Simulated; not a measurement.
**Ge: 6 runs along one coordinate**

System: Ge (2 atoms in the cell).
Method: Kohn-Sham DFT of a periodic cell, r2SCAN, built-in PAW, no spin polarisation.

The 6 runs differ only in the geometry, by an even scaling of the cell at fixed fractional positions. The structure derives from a Materials Project entry.

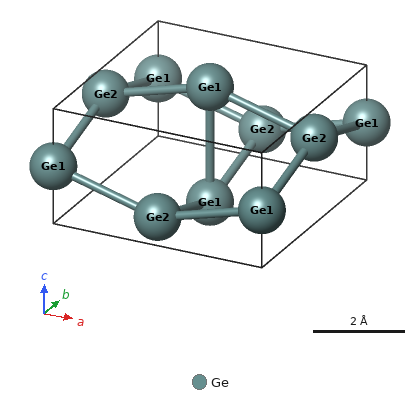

Figure 1. The structure of run 4 (ball-and-stick view of the cell 2 times as large as that of the calculation, set on its symmetry axes, seen at an oblique angle; atoms are numbered from 1 in the order of the input).

**Input of run 4**
```yaml
crystal:
  lattice:
    - [-2.5915398167, 2.5915398167, 1.4066673013]
    - [2.5915398167, -2.5915398167, 1.4066673013]
    - [2.5915398167, 2.5915398167, -1.4066673013]
  atoms:
    - { symbol: Ge, position: [0.5, 0.5, 0.0] }
    - { symbol: Ge, position: [0.25, 0.75, 0.5] }
hamiltonian:
  xc: r2scan
  pseudopotentials: { kind: paw }
kpoints:
  mp_grid: { grid: [11, 11, 11] }
scf:
  occupations: { method: fermi_dirac, width: 0.05 }
output:
  forces: true
  stress: true
  eigenvalues: true
```

Command:
```bash
dft run input.yaml --threads 2 --pin off --max-ram 5632MiB --backend cpu --events-out ev --progress --plain --runs-dir out
```

Lattice vectors (Å) and fractional positions of run 4:
```
  -2.591540    2.591540    1.406667
   2.591540   -2.591540    1.406667
   2.591540    2.591540   -1.406667
Ge  0.500000  0.500000  0.000000
Ge  0.250000  0.750000  0.500000
```

Run 3 differs from it as follows:
```diff
-    - [-2.5915398167, 2.5915398167, 1.4066673013]
-    - [2.5915398167, -2.5915398167, 1.4066673013]
-    - [2.5915398167, 2.5915398167, -1.4066673013]
+    - [-2.574489719, 2.574489719, 1.3974126432]
+    - [2.574489719, -2.574489719, 1.3974126432]
+    - [2.574489719, 2.574489719, -1.3974126432]
```

**Results, with one run withheld**

```csv
run,volume per atom (Å³),"free energy per atom, from the lowest run given (meV)",pressure (GPa)
1,17.413,22.70,6.29
2,18.154,3.12,2.32
3,18.524,?,?
4,18.895,0.00,−0.86
5,19.265,3.57,−2.21
6,19.636,10.10,−3.42
```

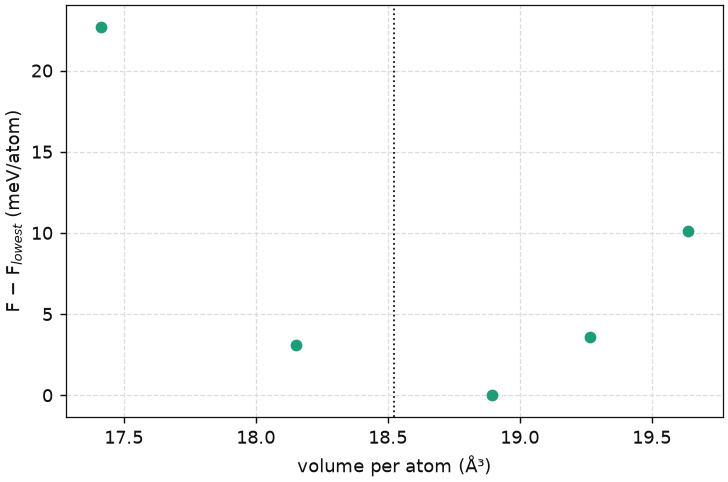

Figure 2. Free energy per atom of the runs given; the dotted line marks run 3.

Estimate the energy of run 3 from the others.

A cubic polynomial in V^(−2/3) (the Birch–Murnaghan form), fitted to the 5 runs given, misses them by under 0.01 meV per atom. With x = V^(−2/3) − 0.14223 Å⁻², it reads F = −0.56845 + 179.73 x + 4.9761e+05 x² + 9.1767e+05 x³ (meV per atom). At run 3 it gives −0.28 meV per atom, and the run itself gives −0.27. The slope of the fit gives a pressure −dF/dV of 0.65 GPa there, and the run prints 0.65 GPa. The fit has its minimum at 18.678 Å³ per atom, where V d²F/dV² gives 76.5 GPa. Cell shape and fractional positions are held, so this is the stiffness under even scaling; the relaxed bulk modulus wasn't computed.

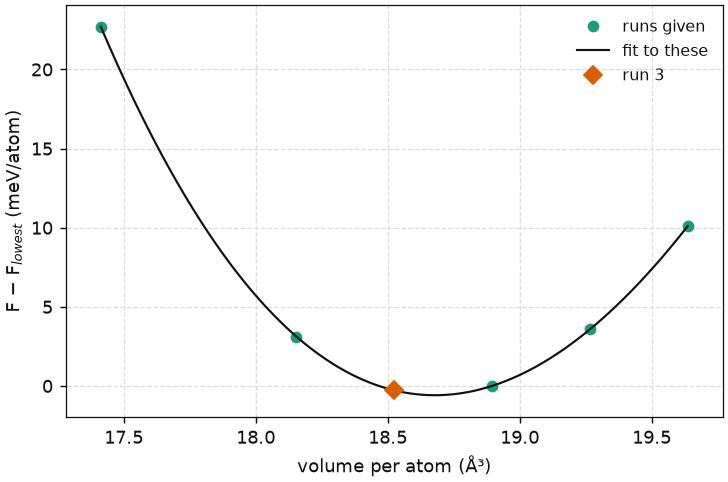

Figure 3. The fit and the withheld run.

**Output, shortened to warnings, some set-up lines, iterations and results (run 3)**
```
Basis set: ecut = 500 eV, 909 PW (Γ), exchange–correlation on 120×120×120 points (64 copies of the dense FFT grid, shifted against one another)
Symmetry: 16 space group operations
k-points: 126 of 1331
Initial density: superposition of atomic densities (neutral atoms: chi_scale 0, normalization atom), corrected by the library's trained network
[...]
SCF iter   1: F=—  HF=-8605.059944 eV  |F-HF|=—  |Δ(HF+E_count)|=         —  Δρ=6.98e-3  dr2=5.70e-3  dr2_τ=1.80e-3  ethr=1.77e-3  ⟨swp⟩=5.8  Hψ=9612  notcnv=0
SCF iter   2: F=—  HF=-8605.086361 eV  |F-HF|=—  |Δ(HF+E_count)|=   2.64e-2  Δρ=2.60e-3  dr2=1.13e-3  dr2_τ=2.27e-5  ethr=2.04e-5  ⟨swp⟩=2.0  Hψ=5540  notcnv=0  defer=4
SCF iter   3: F=—  HF=-8605.086984 eV  |F-HF|=—  |Δ(HF+E_count)|=   6.23e-4  Δρ=1.70e-3  dr2=5.80e-4  dr2_τ=6.98e-6  ethr=4.03e-6  ⟨swp⟩=1.0  Hψ=2264  notcnv=0  defer=4
SCF iter   4: F=—  HF=-8605.087331 eV  |F-HF|=—  |Δ(HF+E_count)|=   3.47e-4  Δρ=4.23e-4  dr2=5.80e-5  dr2_τ=5.91e-7  ethr=2.07e-6  ⟨swp⟩=2.0  Hψ=2772  notcnv=0  defer=4
SCF iter   5: F=—  HF=-8605.087364 eV  |F-HF|=—  |Δ(HF+E_count)|=   3.30e-5  Δρ=7.76e-5  dr2=2.47e-6  dr2_τ=1.09e-8  ethr=2.07e-7  ⟨swp⟩=2.0  Hψ=2772  notcnv=0  defer=4
SCF iter   6: F=-8605.087365 eV  HF=-8605.087365 eV  |F-HF|=8.51e-10  |Δ(HF+E_count)|=   1.05e-6  Δρ=7.23e-6  dr2=2.07e-8  dr2_τ=1.52e-10  ethr=3.57e-10  ⟨swp⟩=3.1  Hψ=9140  …
SCF 1 converged in 6 iterations: F = -8605.087365 eV  dr2 = 2.07e-8
SCF converged after 6 iterations
Free energy (F): -8605.087365 eV
Harris-Foulkes:  -8605.087365 eV  (|F-HF|=8.51e-10)
Internal energy: -8605.080176 eV  (E = F + TS)
E sigma→0 (E₀):  -8605.083771 eV
Entropy (-TS):   -0.007188 eV (-3.594 meV/atom)
Fermi energy:    11.106800 eV
--- Per-component energies (eV) ---
  E_band       = -240.474783
  E_kinetic    = 221.264963
  E_local      = -4291.963751  (includes V_loc(G=0)·N_el)
  E_nonlocal   = 835.921528
  E_hartree    = 1882.954189
  E_xc         = -138.354063
  E_vxc        = -136.238739  (∫ρ·V_xc dr)
  E_paw        = -4063.928793  (= ΣΔE_a)
  E_vpaw       = -643.128100  (= ΣTr[D̂ρ^β])
  E_aug_tail   = 0.000033  (compensation charges beyond the density's cutoff)
  E_vtau       = 7.768637  (kinetic-family band-sum trace: ∫τ·v_τ [+ j·A + Jᵃ·Aᵃ] dr)
  E_ewald      = -3048.802751
  E_core_change = -2.171532  (= ΣΔE_core)
  E_smearing   = -0.007188  (= −TS)
  E_closure    = 0.000000  (closes the sum)
  Σ components = -8605.087365   (vs F -8605.087365, Δ=0.00e0)
--- Forces (eV/Å), atoms counted from 1 ---
  atom   1  Ge     0.00000000    -0.00000000     0.00000000
  atom   2  Ge    -0.00000000     0.00000000     0.00000000
  max |Σ_I F_I| component: 1.39e-17 eV/Å
--- Stress (GPa, compression-positive) ---
        0.430912       0.000000      -0.000000
        0.000000       0.430912       0.000000
       -0.000000       0.000000       1.076490
  P = ⅓ Tr σ = 0.6461 GPa (6.461 kbar)
```

Time and hardware: 6 timed runs behind this (r2SCAN single point; inputs of 2 atoms) took 9.1 to 12 s of wall time each (median 10 s), on 2 threads of AMD EPYC (Zen 3). The hosts were shared, so the times are rough. The program was a development build.
